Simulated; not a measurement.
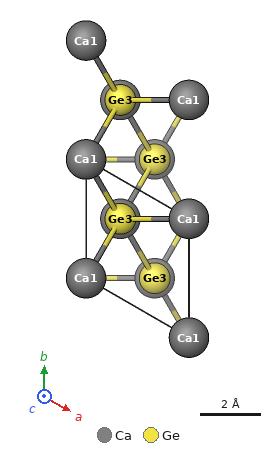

Starting structure of solid CaGe2 (set up in R-3m). The picture is a ball-and-stick view of the conventional cell (3 times the calculation's cell), repeated 1 × 2 × 1 with one cell outlined, seen along the c axis. Lengths and directions refer to the drawn axes.

Computed with DFT PBE, scalar-relativistic, plane waves, PAW.

The input:
```yaml
crystal:
  lattice:
    - [1.98768628, 1.14759123, 5.24761057]
    - [-1.98768628, 1.14759123, 5.24761057]
    - [0.0, -2.29518247, 5.24761057]
  atoms:
    - { symbol: Ca, position: [0.0, 0.0, 0.0] }
    - { symbol: Ge, position: [0.79852402, 0.79852402, 0.79852402] }
    - { symbol: Ge, position: [0.20147599, 0.20147599, 0.20147599] }
basis:
  ecutwfc: 420
kpoints:
  mp_grid: { grid: [15, 15, 15] }
hamiltonian:
  xc: pbe
scf:
  occupations: { method: gaussian, width: 0.1 }
output:
  forces: true
  stress: true
  eigenvalues: true
  write_density: true
  write_potential: true
  elf: true
  volumetric_format: npy
relax:
  adjacent_minimum: "off"
  f_tol: 0.01
  max_steps: 80
  cell: { stress_tol: 0.05 }
```

Command:
```bash
dft run input.yaml --threads 1 --pin off --max-ram 2048MiB --backend cpu --events-out ev --progress --plain --runs-dir out
```

Where does the relaxation end?

Answer. The largest moves relative to the cell, 0.011 Å, are those of Ge2 and Ge3. Ge3 goes along +c. Ca stays in place. The drawn cell changes as follows: a = b 3.975 → 4.012 Å (+0.9 %), c 15.743 → 15.789 Å (+0.3 %); the volume changes by +2.2 %. Among the contacts that change: Ge2–Ge3 2.543 → 2.574 Å, Ca1–Ge2 3.172 → 3.192 Å, Ca1–Ge2 (another image) 3.095 → 3.107 Å. The space group stays R-3m (No. 166). After 3 accepted moves (4 points after the start) the energy has fallen by 2.7 meV per atom. The largest force component goes from 0.19 to 0.0013 eV/Å. Pressure: 1.28 GPa at the start and −0.01 GPa at the end. At 1 point the geometry stayed and the basis and grid were re-selected for the new cell (energy shift of 0.1 meV per atom at most each time). Cost: 2.7 min on 1 thread of Arm Neoverse V2 (shared host), peak memory 0.77 GiB.

After the run, drawn alike:

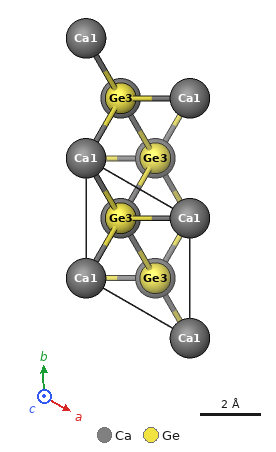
